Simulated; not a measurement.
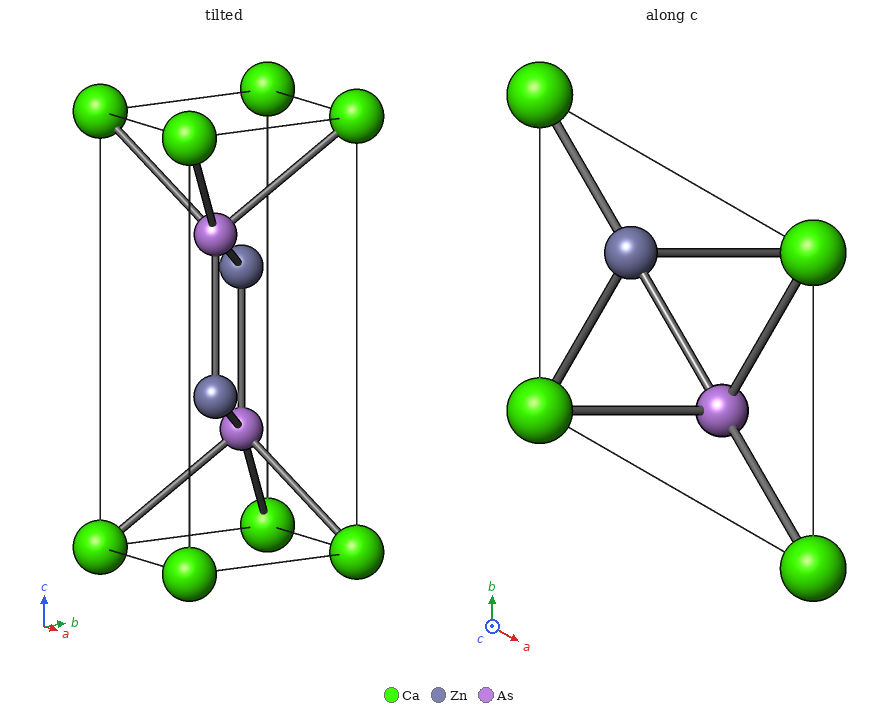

A ball-and-stick rendering, viewed slightly off an axis and along the c axis. Atoms at the boundary of the conventional unit cell (the box) are drawn once for each face, edge or corner they touch.

Bonds shown: As–Ca up to 3.79 Å, As–Zn up to 3.13 Å (cut-off distances).

### What ratio of elements does the structure have?

CaZn2As2. The cell holds 1 Ca, 2 Zn, 2 As, counting shared atoms by their share.

### What kind of lattice is this?

Primitive hexagonal lattice; the crystal system is trigonal.

### What space-group symmetry does the structure have?

P-3m1 (No. 164), with Ca on 1a, Zn on 2d and As on 2d.

### What is the name of this structure type?

CaAl₂Si₂ type.

### Is the bonded network molecular, chain-like, layered or three-dimensional?

With all bonds counted the structure is a three-dimensional framework. Leaving out the bonds to Ca, what remains is ZnAs layers parallel to (001).

The initial geometry was a structure as deposited in the Crystallography Open Database. Earlier steps of the study may have refined or changed the cell and positions. A calculation with the program used it as input.

Time and hardware: a run of the PBEsol single point behind this (5 atoms in its input) took 3.5 s (wall time) on 4 threads of Arm Neoverse N1, with a peak memory of 0.47 GiB. Command: `dft run input.yaml --threads 4 --pin off --max-ram 5120MiB --backend cpu --events-out ev --progress --plain --runs-dir out`. The host was shared with other jobs. The program was a development build.
